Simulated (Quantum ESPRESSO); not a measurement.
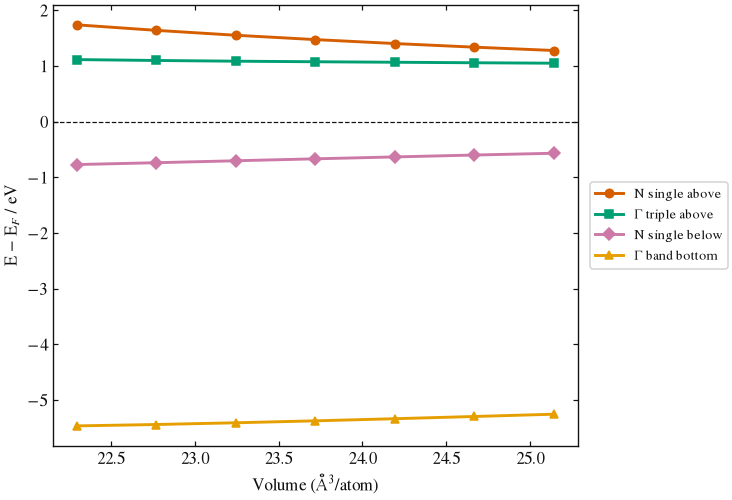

Levels at named k points against volume, from the Fermi level of each run. Each is named by its point, its degeneracy (spin aside) and its side of the Fermi level at the middle volume, where it is the nearest level on that side; the band bottom is the lowest valence level above the core-like shells.

System: bcc Zr, space group Im-3m, 1 atom in the primitive cell. The cell is scaled at fixed shape and fractional positions; at the middle volume, cubic a = 3.620 Å. Level of theory: PBE, SSSP 1.3 efficiency PBE, no spin polarisation, no spin-orbit coupling, 10×10×10 k mesh, 748 eV cutoff, Fermi-Dirac smearing of 0.05 eV; code Quantum ESPRESSO 7.5.

### How does each level move against the Fermi level from 22.30 Å³/atom to 25.14 Å³/atom?

N single above goes from +1.74 to +1.27 eV, Γ triple above goes from +1.11 to +1.05 eV, N single below goes from −0.77 to −0.57 eV and Γ band bottom goes from −5.47 to −5.26 eV.

### How does the occupied bandwidth scale with volume?

The Fermi level lies 5.47 eV above the band bottom at the smallest volume and 5.26 eV at the largest, a power law of about V^−0.33.

### Does any of these levels cross the Fermi level?

No: each stays on its side over the whole range; the nearest approach is 0.57 eV.

```csv
volume,N single above (eV),Γ triple above (eV),N single below (eV),Γ band bottom (eV)
22.30 Å³/atom,1.74,1.11,−0.77,−5.47
22.77 Å³/atom,1.64,1.10,−0.74,−5.44
23.24 Å³/atom,1.55,1.08,−0.70,−5.41
23.72 Å³/atom,1.47,1.07,−0.67,−5.38
24.19 Å³/atom,1.40,1.06,−0.64,−5.34
24.67 Å³/atom,1.33,1.05,−0.60,−5.30
25.14 Å³/atom,1.27,1.05,−0.57,−5.26
```

This isn't the form of Zr at room conditions, which is hcp. With so many states at the Fermi level a magnetic or distorted state may lie lower. The Fermi level is that of this mesh and smearing. The pressure runs from 2 to −7 GPa along the series.

Time and hardware: 7 timed runs behind this (PBE single point) took 18 to 23 s of wall time each (median 20 s), on one thread of AMD EPYC 7571. Launch command: `OMP_NUM_THREADS=1 pw.x -in pw.in > pw.out`. The hosts were shared, so the times are rough.
